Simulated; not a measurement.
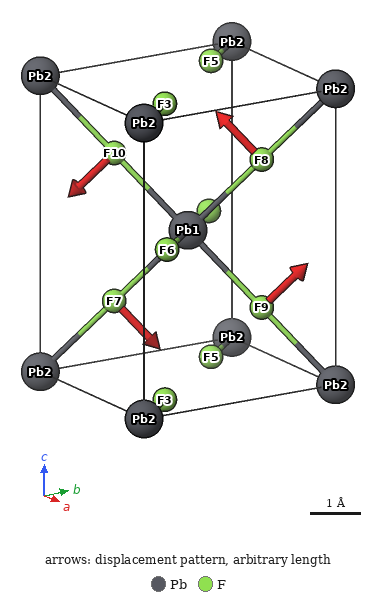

The lowest mode of solid PbF4, space group I4/mmm (No. 139), at the zone centre of a doubled cell. Displacements are drawn as red arrows; their common scale and sign are arbitrary. The picture is a ball-and-stick view of the cell of the calculation, seen slightly off an axis.

Computed with DFT PBEsol, scalar-relativistic, plane waves, PAW.

The input:
```yaml
crystal:
  lattice:
    - [2.158290644, -2.158290644, -4.15987286]
    - [2.158290644, -2.158290644, 4.15987286]
    - [-4.316581288, -4.316581288, 0.0]
  atoms:
    - { symbol: Pb, position: [0.5, 0.5, 0.5] }
    - { symbol: Pb, position: [1.0, 0.0, 1.0] }
    - { symbol: F, position: [0.7628901168, 0.2371098832, 0.0] }
    - { symbol: F, position: [0.2628901168, 0.7371098832, 0.5] }
    - { symbol: F, position: [0.2371098832, 0.7628901168, 0.0] }
    - { symbol: F, position: [0.7371098832, 0.2628901168, 0.5] }
    - { symbol: F, position: [0.25, 0.25, 0.25] }
    - { symbol: F, position: [0.75, 0.75, 0.75] }
    - { symbol: F, position: [0.75, 0.75, 0.25] }
    - { symbol: F, position: [0.25, 0.25, 0.75] }
basis:
  ecutwfc: 420
kpoints:
  mp_grid: { grid: [6, 6, 6] }
hamiltonian:
  xc: pbesol
scf:
  occupations: { method: gaussian, width: 0.05 }
output:
  eigenvalues: true
phonons:
  method: fd
  supercell: [1, 1, 1]
  amplitude: 0.02
  eigenvectors: true
  dielectric: false
```

Run as
```bash
dft run input.yaml --threads 2 --pin off --max-ram 5120MiB --backend cpu --events-out ev --progress --plain --runs-dir out
```

Frequencies are those without the non-analytic (LO–TO) term.

Is this crystal at a minimum with respect to the drawn distortion?

Answer. Yes: this softest mode has a real frequency, and so have all others here. That speaks for this wave vector alone: the rest of the zone isn't judged here. This is a non-degenerate mode at 41 cm⁻¹, the lowest level (the three translations aside). The Pb and F (4e) atoms stay at rest; atoms of one kind move against one another, with no net shift of their sublattice; the F–Pb bond lengths don't change to first order, so for these it is a bending, tilting or sliding motion. It changes sign from one half of the doubled cell to the other: it belongs to the zone boundary, q = (0, 0, 1/2) in the reciprocal vectors of the undoubled cell.

The PBEsol phonon run behind this took 4.3 min of wall time on 2 threads of Arm Neoverse V2, with a peak memory of 0.94 GiB. The host was shared, so the time is rough. The program was a development build.
